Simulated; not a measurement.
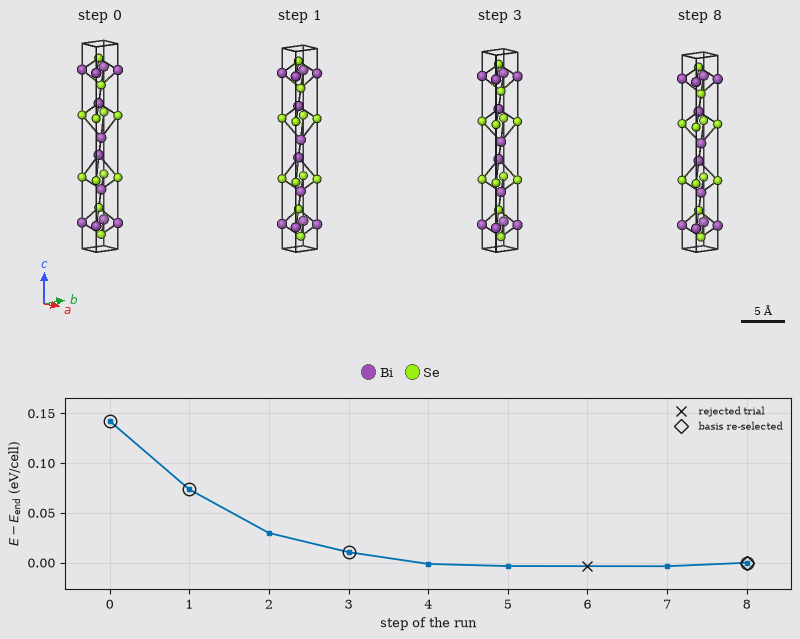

Frames of a relaxation of crystalline BiSe (set up in P-3m1), marked on the history of the run. Style: ball-and-stick. Shown: the cell of the calculation, slightly off an axis.

Method: DFT PBEsol, scalar-relativistic, plane waves, PAW.

Input file:
```yaml
crystal:
  lattice:
    - [4.2275529436, 0.0, 0.0]
    - [-2.1137764718, 3.661168245, 0.0]
    - [0.0, 0.0, 24.14733097]
  atoms:
    - { symbol: Bi, position: [0.66666667, 0.33333333, 0.4635894] }
    - { symbol: Bi, position: [0.33333333, 0.66666667, 0.5364106] }
    - { symbol: Bi, position: [0.66666667, 0.33333333, 0.71494167] }
    - { symbol: Bi, position: [0.33333333, 0.66666667, 0.28505833] }
    - { symbol: Bi, position: [0.0, 0.0, 0.87241365] }
    - { symbol: Bi, position: [0.0, 0.0, 0.12758635] }
    - { symbol: Se, position: [0.0, 0.0, 0.65121354] }
    - { symbol: Se, position: [0.0, 0.0, 0.34878646] }
    - { symbol: Se, position: [0.66666667, 0.33333333, 0.20733152] }
    - { symbol: Se, position: [0.33333333, 0.66666667, 0.79266848] }
    - { symbol: Se, position: [0.66666667, 0.33333333, 0.93465673] }
    - { symbol: Se, position: [0.33333333, 0.66666667, 0.06534327] }
basis:
  ecutwfc: 420
kpoints:
  mp_grid: { grid: [12, 12, 2] }
hamiltonian:
  xc: pbesol
scf:
  occupations: { method: gaussian, width: 0.1 }
output:
  forces: true
  stress: true
  eigenvalues: true
  write_density: true
  write_potential: true
  elf: true
  volumetric_format: npy
relax:
  adjacent_minimum: "off"
  f_tol: 0.005
  max_steps: 80
  cell: { stress_tol: 0.05 }
```

Launched with:
```bash
dft run input.yaml --threads 4 --pin off --max-ram 12288MiB --backend cpu --events-out ev --progress --plain --runs-dir out
```

**What happens along the run?**

The energy falls by 0.142 eV per cell of the calculation in 6 accepted moves (8 points after the start). Largest force component: 0.17 eV/Å at the start, 0.0046 eV/Å at the end. The pressure goes from −1.35 to 0.00 GPa. The line search rejected the trial step at point 6 of the run, counted from 0. The SCF was repeated once at an unchanged geometry on a basis and grid sized afresh for the cell, which shifted the energy by 3.5 meV per cell of the calculation at most. The largest moves relative to the cell, 0.23 Å, are those of Se11 and Se12. Se11 goes along +c. By element the largest moves are Se 0.23 Å, Bi 0.13 Å. The volume changes by −6.7 %, with a = b 4.228 → 4.203 Å (−0.6 %), c 24.147 → 22.781 Å (−5.7 %). Among the contacts that change: Bi1–Se8 3.694 → 3.431 Å, Bi3–Se10 3.079 → 3.042 Å, Bi5–Se10 3.109 → 3.078 Å, Bi1–Bi2 3.008 → 3.019 Å. The space group stays P-3m1 (No. 164). Energy changes below include the shifts from bases selected anew. From step 0 to 1: Se atoms move most (0.18 Å), volume −6.7 %, energy −68.7 meV per cell of the calculation. From step 1 to 3: Se atoms move most (0.07 Å), volume +0.7 %, energy −63.0 meV per cell of the calculation. From step 3 to 8: Se atoms move most (0.05 Å), volume −0.8 %, energy −10.7 meV per cell of the calculation.

Time and hardware: the PBEsol cell relaxation behind this (12 atoms in its input) needed 4.9 min of wall time on 4 threads of Arm Neoverse V2, with a peak memory of 1.8 GiB. The host was shared with other jobs. The program was a development build.
